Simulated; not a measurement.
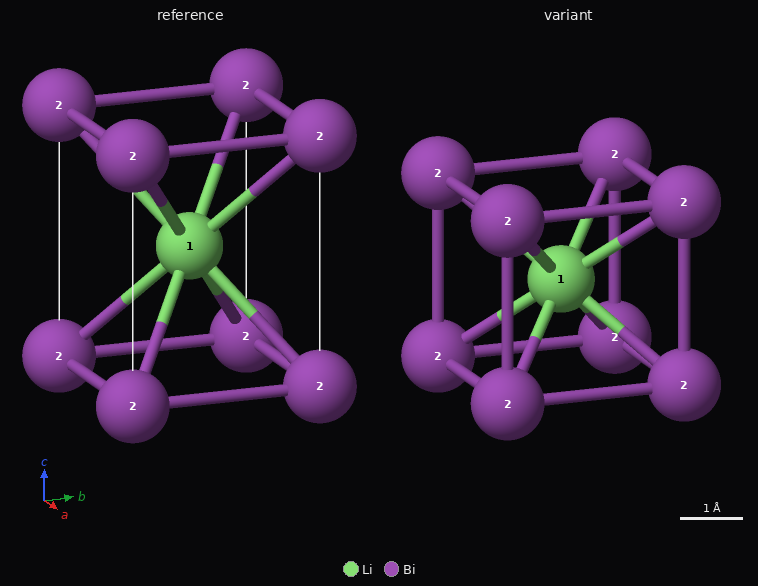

Left: solid LiBi (set up in P4/mmm). Right: the same structure after one change, at the same scale. Style: ball-and-stick. Shown: the cell of the calculation, slightly off an axis.

Level of theory: DFT PBEsol, scalar-relativistic, plane waves, PAW. (plane-wave cutoff 420 eV; occupations gaussian; smearing width 0.1 eV; no spin polarisation) The k-mesh is chosen for each cell (12×12×10, 14×14×14).

The crystal is put under a hydrostatic pressure of 40 GPa. Cell and atoms are relaxed at that pressure.

What does the change do?

Answer. It costs 665 meV per atom. (The two runs use different k-meshes.) Pressure: 0.0 GPa before, 40.0 GPa after. Both are metals. The volume changes by −35.1 %, with a = b 3.297 → 3.111 Å (−5.6 %), c 4.269 → 3.111 Å (−27.1 %). The atoms keep their places relative to the cell (all moves are under 0.005 Å). Among the bonded contacts that change: Bi–Bi 4.269 → 3.111 Å, Bi–Li 3.161 → 2.694 Å, Bi–Bi 3.297 → 3.111 Å. The space group (tolerance 0.01 Å) goes from P4/mmm (No. 123) to Pm-3m (No. 221).

Timing: of two of the runs behind this (inputs of 2 atoms), the shorter took 25 s of wall time and the longer 64 s, on one thread (processor not recorded). For example: PBEsol cell relaxation, 25 s. The program was a development build.
